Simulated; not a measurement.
## LuNi$_{2}$B$_{2}$C: band-structure calculation (part 2 of 2)

The same run, continued: LuNi$_{2}$B$_{2}$C (6 atoms in the cell); DFT PBE, spin-orbit coupling, plane waves, PAW; cutoff 420 eV, 12×12×12 k-mesh, Gaussian smearing of 0.05 eV. The structure derives from a Materials Project entry.

Geometry of the input (Å; fractional positions):
```
-1.7345  1.7345  5.2779
1.7345  -1.7345  5.2779
1.7345  1.7345  -5.2779
B  0.3586  0.3586  0.0000
B  0.6414  0.6414  -0.0000
C  0.5000  0.5000  0.0000
Lu 0.0000  0.0000  0.0000
Ni 0.7500  0.2500  0.5000
Ni 0.2500  0.7500  0.5000
```

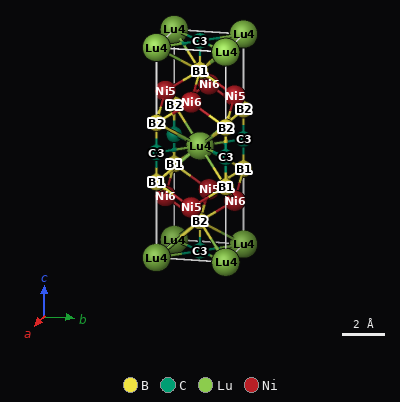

The input geometry (ball-and-stick view of the cell 2 times as large as that of the calculation, set on its symmetry axes, seen slightly off an axis; atoms are numbered from 1 in the order of the input). An atom can appear more than once, as a periodic image.

## The program's output, continued
```
SCF iter   1: F=—  HF=-26995.367044 eV  |F-HF|=—  |Δ(HF+E_count)|=         —  Δρ=1.19e-6  dr2=8.42e-10  dr2_m=1.15e-13  ethr=2.85e-8  |M|=3.63e-8 ∫|m|=2.39e-7 μB  |m|>n=0.0e0 m-floor=0.0e0 τ_xc=1.3e-15 mc-row=0.0e0  β_m=0.30  ⟨swp⟩=6.0  Hψ=210312  notcnv=0
eigensolver tolerance schedule: the retry pair's looser diagonalisation over-reported the residual by 24028.98 of it (diagonalisation noise at 0.28 of the residual, at the tolerance the schedule requests for it); recorded, not acted on — ethr = c·dr2/N_el stays at c = 1.0e-1
preconditioner: auto → Kerker (q_TF=auto, 2.779 Å⁻¹)  [metal: Δε(μ)=0.002 eV  Ē_g=17.290 eV  σ=0.050 eV  W_gap=0.02  n_scr=24 (ndim 8)  ℏωp=33.9 eV  f_vac=0.000  D(μ)=4.11/eV (n_scr^D=32)]
spin=Noncollinear: Kerker preconditioning applied to the charge; magnetization (m_x, m_y, m_z) channels mix plain (no charge-response kernel on spin).
SCF iter   2: F=-26995.367045 eV  HF=-26995.367045 eV  |F-HF|=1.46e-10  |Δ(HF+E_count)|=   9.21e-7  Δρ=7.19e-7  dr2=3.91e-10  dr2_m=2.03e-14  ethr=1.19e-12  |M|=1.51e-7 ∫|m|=1.76e-7 μB  |m|>n=0.0e0 m-floor=0.0e0 τ_xc=8.0e-17 mc-row=0.0e0  ⟨swp⟩=16.1  Hψ=171902  notcnv=0
WARN: the starting moments were not kept: the SCF closed with an absolute magnetisation of 1.7e-7 μB, where they sum to 0.1 μB in size (2 sites). That is at most 0.1 of that sum. Measured as dr2_m measures the in/out step, that magnetisation stands 1.2e-14 eV from none, at or under the dr2_threshold of 1.0e-7 eV: it is no larger than a step whose dr2_m would equal this threshold. The system may hold no moment; this SCF shows only that its start led to no more than that. This SCF took its magnetisation from a saved state (the deck's checkpoint.read, a session's seed or a resume), or from the single point or search that the run made first, and not from the starting moments. Where the run's atoms have moved since that state, how it is taken is a key of its own (checkpoint.density_extrapolation: follow_atoms, where typed, takes the whole of its magnetisation to them with its atoms, but for some exceptions; the density_extrapolation keyword of a session's seed is the same key). To be rid of a resumed run's state, run its deck in a fresh run directory. To be rid of the state of a single point that the run made first, give starting moments in the input or, where a deck that gives them still makes one, type scf.lower_state_search: off. To try another start, run it without that state.
SCF 1 converged in 2 iterations: F = -26995.367045 eV  dr2 = 3.91e-10
  Residual-converged pass: ⟨swp⟩=1.1  Hψ=19903  notcnv=0  max |occ|·‖R‖ = 7.1e-9 eV (tolerance 1.0e-8 eV)  dr2=3.91e-10  dr2_m=2.03e-14  dr2_onsite=4.07e-11  max |Δocc| = 7.9e-13
  greatest PAW one-centre occupation: 1.000 electrons in one spin orbital (limit 2), on the Ni atom at site 4 (counted from 0), in its partial waves of l = 1
NSCF: frozen V_eff on 94 k-points
NSCF: frozen V_eff on 480 k-points
SCF converged after 2 iterations
Magnetization: |M| = 0.0000 μB,  M = (+0.0000, +0.0000, +0.0000) μB
Absolute magnetization: 0.0000 μB (∫|m|, with the PAW one-centre terms)
  site 0: m = (+0.0000, -0.0000, +0.0000) μB, |m| = 0.0000 μB  (R = 0.62 Å)
  site 1: m = (-0.0000, +0.0000, +0.0000) μB, |m| = 0.0000 μB  (R = 0.62 Å)
  site 2: m = (+0.0000, -0.0000, +0.0000) μB, |m| = 0.0000 μB  (R = 0.62 Å)
  site 3: m = (+0.0000, +0.0000, +0.0000) μB, |m| = 0.0000 μB  (R = 1.01 Å)
  site 4: m = (+0.0000, -0.0000, +0.0000) μB, |m| = 0.0000 μB  (R = 0.86 Å)
  site 5: m = (-0.0000, +0.0000, +0.0000) μB, |m| = 0.0000 μB  (R = 0.86 Å)
Free energy (F): -26995.367045 eV
Harris-Foulkes:  -26995.367045 eV  (|F-HF|=1.46e-10)
Internal energy: -26995.361904 eV  (E = F + TS)
E sigma→0 (E₀):  -26995.364475 eV
Entropy (-TS):   -0.005141 eV (-0.857 meV/atom)
Fermi energy:    16.248043 eV
--- Per-component energies (eV) ---
  E_band       = -511.469510
  E_kinetic    = 1176.873285
  E_local      = -14488.194847  (includes V_loc(G=0)·N_el)
  E_nonlocal   = 1888.469057
  E_hartree    = 6116.030980
  E_xc         = -504.295435
  E_vxc        = -618.562415  (∫ρ·V_xc dr)
  E_paw        = -10902.801498  (= ΣΔE_a)
  E_vpaw       = -702.117472  (= ΣTr[D̂ρ^β])
  E_aug_tail   = 0.000948  (compensation charges beyond the density's cutoff)
  E_ewald      = -10281.444394
  E_smearing   = -0.005141  (= −TS)
  E_closure    = 0.000000  (closes the sum)
  Σ components = -26995.367045   (vs F -26995.367045, Δ=0.00e0)
--- Forces (eV/Å), atoms counted from 1 ---
  atom   1  B      0.00000000     0.00000000     0.00969386
  atom   2  B      0.00000000     0.00000000    -0.00969386
  atom   3  C      0.00000000    -0.00000000    -0.00000000
  atom   4  Lu     0.00000000    -0.00000000    -0.00000000
  atom   5  Ni     0.00000000     0.00000000     0.00000000
  atom   6  Ni     0.00000000     0.00000000     0.00000000
  max |Σ_I F_I| component: 1.73e-18 eV/Å
--- Stress (GPa, compression-positive) ---
       -0.006055       0.000000       0.000000
        0.000000      -0.006055       0.000000
        0.000000       0.000000       0.002583
  P = ⅓ Tr σ = -0.0032 GPa (-0.032 kbar)
--- Band table (eV; the first three rows and the last of 163) ---
  k-point 0: bands = ["-87.4865", "-87.4865", "-87.4588", "-87.4588", "-49.3901", "-49.3901", "-49.3203", "-49.3203", "-47.2476", "-47.2476", "-47.1420", "-47.1420", "-47.1202", "-47.1202", "-47.1186", "-47.1186", "-39.6830", "-39.6830", "-15.3746", "-15.3746", "-8.5824", "-8.5824", "-8.4941", "-8.4941", "2.1670", "2.1670", "7.2174", "7.2174", "7.2471", "7.2471", "10.5493", "10.5493", "10.6673", "10.6673", "10.6811", "10.6811", "10.7946", "10.7946", "11.5404", "11.5404", "11.8701", "11.8701", "12.1756", "12.1756", "12.1860", "12.1860", "12.2664", "12.2664", "12.4137", "12.4137", "12.4867", "12.4867", "13.3476", "13.3476", "13.9238", "13.9238", "13.9571", "13.9571", "14.4266", "14.4266", "15.0717", "15.0717", "15.1006", "15.1006", "15.1183", "15.1183", "15.5949", "15.5949", "15.6154", "15.6154", "15.7692", "15.7692", "15.8475", "15.8475", "16.0820", "16.0820", "20.3201", "20.3201", "20.4136", "20.4136", "20.5927", "20.5927", "22.3370", "22.3370", "22.4882", "22.4882", "22.7745", "22.7745", "23.0588", "23.0588", "23.0724", "23.0724", "23.7371", "23.7371", "25.6263", "25.6263", "27.8336", "27.8336", "27.9514", "27.9514", "28.0814", "28.0814", "30.5477", "30.5477", "30.5636", "30.5636", "31.0054", "31.0054", "31.6663", "31.6663", "33.7497", "33.7497", "35.3656", "35.3656", "35.5543", "35.5543", "36.5988", "36.5988"]
  k-point 1: bands = ["-87.4855", "-87.4855", "-87.4598", "-87.4598", "-49.3878", "-49.3878", "-49.3227", "-49.3227", "-47.2435", "-47.2435", "-47.1413", "-47.1413", "-47.1253", "-47.1253", "-47.1189", "-47.1189", "-39.6816", "-39.6816", "-15.3810", "-15.3810", "-8.5872", "-8.5872", "-8.5214", "-8.5214", "2.3154", "2.3154", "7.2454", "7.2454", "7.3621", "7.3621", "10.5434", "10.5434", "10.6664", "10.6664", "10.6834", "10.6834", "10.8600", "10.8600", "11.4059", "11.4059", "11.7834", "11.7834", "12.1717", "12.1717", "12.1851", "12.1851", "12.2267", "12.2267", "12.3696", "12.3696", "12.5772", "12.5772", "13.3995", "13.3995", "13.6926", "13.6926", "13.9068", "13.9068", "14.3971", "14.3971", "14.6044", "14.6044", "14.6210", "14.6210", "15.0310", "15.0310", "15.1277", "15.1277", "15.2769", "15.2769", "16.0982", "16.0982", "16.4172", "16.4172", "16.7133", "16.7133", "20.2997", "20.2997", "20.5827", "20.5827", "21.4604", "21.4604", "21.5824", "21.5824", "22.3661", "22.3661", "22.7310", "22.7310", "23.0665", "23.0665", "23.7064", "23.7064", "24.2938", "24.2938", "25.5714", "25.5714", "27.4079", "27.4079", "27.9309", "27.9309", "28.0735", "28.0735", "29.3742", "29.3742", "30.9408", "30.9408", "31.5022", "31.5022", "32.1412", "32.1412", "34.5614", "34.5614", "35.9704", "35.9704", "36.0836", "36.0836", "36.2611", "36.2611"]
  k-point 2: bands = ["-87.4830", "-87.4830", "-87.4623", "-87.4623", "-49.3816", "-49.3816", "-49.3292", "-49.3292", "-47.2332", "-47.2332", "-47.1421", "-47.1421", "-47.1383", "-47.1383", "-47.1165", "-47.1165", "-39.6778", "-39.6778", "-15.3980", "-15.3980", "-8.6047", "-8.6047", "-8.5862", "-8.5862", "2.6838", "2.6838", "7.2631", "7.2631", "7.7519", "7.7519", "10.5013", "10.5013", "10.6651", "10.6651", "10.6839", "10.6839", "10.9914", "10.9914", "11.0575", "11.0575", "11.6947", "11.6947", "12.1651", "12.1651", "12.1685", "12.1685", "12.1983", "12.1983", "12.3055", "12.3055", "12.7296", "12.7296", "12.9845", "12.9845", "13.3961", "13.3961", "13.7210", "13.7210", "14.0479", "14.0479", "14.2540", "14.2540", "14.3704", "14.3704", "14.6997", "14.6997", "14.8513", "14.8513", "14.9301", "14.9301", "16.2662", "16.2662", "16.6582", "16.6582", "18.1788", "18.1788", "20.1849", "20.1849", "20.8867", "20.8867", "20.9881", "20.9881", "21.9465", "21.9465", "22.2161", "22.2161", "22.3818", "22.3818", "23.8639", "23.8639", "24.1340", "24.1340", "25.2189", "25.2189", "25.6768", "25.6768", "27.6848", "27.6848", "28.1433", "28.1433", "28.2312", "28.2312", "28.5741", "28.5741", "30.4882", "30.4882", "32.4465", "32.4465", "33.1486", "33.1486", "34.5089", "34.5089", "35.3206", "35.3206", "35.8783", "35.8783", "37.0230", "37.0230"]
  k-point 162: bands = ["-87.4865", "-87.4865", "-87.4588", "-87.4588", "-49.3901", "-49.3901", "-49.3203", "-49.3203", "-47.2476", "-47.2476", "-47.1420", "-47.1420", "-47.1203", "-47.1203", "-47.1186", "-47.1186", "-39.6829", "-39.6829", "-15.3752", "-15.3752", "-8.5881", "-8.5881", "-8.4939", "-8.4939", "2.3787", "2.3787", "5.6293", "5.6293", "9.7321", "9.7321", "10.2029", "10.2029", "10.5625", "10.5625", "10.6723", "10.6723", "10.7366", "10.7366", "11.8110", "11.8110", "12.1258", "12.1258", "12.1486", "12.1486", "12.1919", "12.1919", "12.2028", "12.2028", "12.2423", "12.2423", "12.5040", "12.5040", "13.1111", "13.1111", "13.1838", "13.1838", "13.4821", "13.4821", "13.9462", "13.9462", "14.1336", "14.1336", "14.8343", "14.8343", "14.9152", "14.9152", "15.1237", "15.1237", "15.7699", "15.7699", "16.6046", "16.6046", "18.7054", "18.7054", "18.7665", "18.7665", "18.7767", "18.7767", "18.8087", "18.8087", "20.3540", "20.3540", "20.5656", "20.5656", "20.9027", "20.9027", "22.7659", "22.7659", "22.9121", "22.9121", "24.1695", "24.1695", "24.5312", "24.5312", "26.1127", "26.1127", "27.6483", "27.6483", "27.8847", "27.8847", "30.5086", "30.5086", "30.5627", "30.5627", "31.1237", "31.1237", "33.4352", "33.4352", "33.6997", "33.6997", "34.5476", "34.5476", "34.7185", "34.7185", "34.8919", "34.8919", "36.5709", "36.5709"]
--- Löwdin populations: 6 sites ---
  site symbol       q [e]
     0      B      3.6140
     1      B      3.6140
     2      C      4.4399
     3     Lu     24.3698
     4     Ni     17.3197
     5     Ni     17.3197
  spilling = 0.004551 (of n_electrons = 71.000000)
--- Occupation matrices: 1 shell (Löwdin-built; ε = 2.00e-2, provisional) ---
  Lu3 f_4F: site group D4h (4/mmm)
  Lu3 f_4F spinor Tr n = 13.9794  λ = 0.997 0.997 0.997 0.997 0.999 0.999 0.999 0.999 0.999 0.999 0.999 0.999 0.999 0.999  [14× z3 0.14 E3/2u(0.57)]
  Tr n, λ and their labels are of the run-group-symmetrised matrices; stabiliser: 32 of 32 elements of G0×{1,Θ} (closed), max defect 6.5e-11 at τ = 4.2e-3
```

## File populations.tsv
```
# site	symbol	l	j	q
# orbitals = lowdin
# n_electrons = 71.000000
# spilling = 0.004551
# projection_atom_Lu: [Kr 4d10] 4f14 5s2 5p6 5d1 6s2
0	B	0_2S	0.5	0.942337
0	B	1_2P	0.5	0.890411
0	B	1_2P	1.5	1.781214
1	B	0_2S	0.5	0.942337
1	B	1_2P	0.5	0.890411
1	B	1_2P	1.5	1.781214
2	C	0_2S	0.5	1.016560
2	C	1_2P	0.5	1.146303
2	C	1_2P	1.5	2.277003
3	Lu	0_5S	0.5	1.979933
3	Lu	0_6S	0.5	0.353902
3	Lu	1_5P	0.5	1.996731
3	Lu	1_5P	1.5	3.989960
3	Lu	2_5D	1.5	0.840433
3	Lu	2_5D	2.5	1.229445
3	Lu	3_4F	2.5	5.993725
3	Lu	3_4F	3.5	7.985651
4	Ni	0_3S	0.5	1.984401
4	Ni	0_4S	0.5	0.526125
4	Ni	1_3P	0.5	1.997098
4	Ni	1_3P	1.5	3.993704
4	Ni	2_3D	1.5	3.562091
4	Ni	2_3D	2.5	5.256240
5	Ni	0_3S	0.5	1.984401
5	Ni	0_4S	0.5	0.526125
5	Ni	1_3P	0.5	1.997098
5	Ni	1_3P	1.5	3.993704
5	Ni	2_3D	1.5	3.562091
5	Ni	2_3D	2.5	5.256240
```

## Summary

```json
{"quantity": "outcome", "value": "converged"}
{"quantity": "space group (tolerance 0.01 Å)", "value": "I4/mmm (139)"}
{"quantity": "electrons treated", "value": "71"}
{"quantity": "free energy", "value": "−26995.3670 eV"}
{"quantity": "Fermi energy", "value": "16.248 eV"}
{"quantity": "gap on the k-point mesh", "value": "none (metallic)"}
{"quantity": "net moment of the cell", "value": "0.00 μB"}
{"quantity": "integrated absolute moment", "value": "0.00 μB"}
{"quantity": "pressure", "value": "0.00 GPa"}
{"quantity": "largest force (length of the vector)", "value": "0.010 eV/Å"}
{"quantity": "hardware", "value": "4 threads of Arm Neoverse V2, 24 GiB of memory available, shared host"}
{"quantity": "wall time", "value": "8.2 min (CPU time 33 min)"}
{"quantity": "peak memory", "value": "3.9 GiB"}
```

## Remarks

Warnings of the run: starting moments were lost or changed; the SCF threshold is looser than advised for the printed stress.
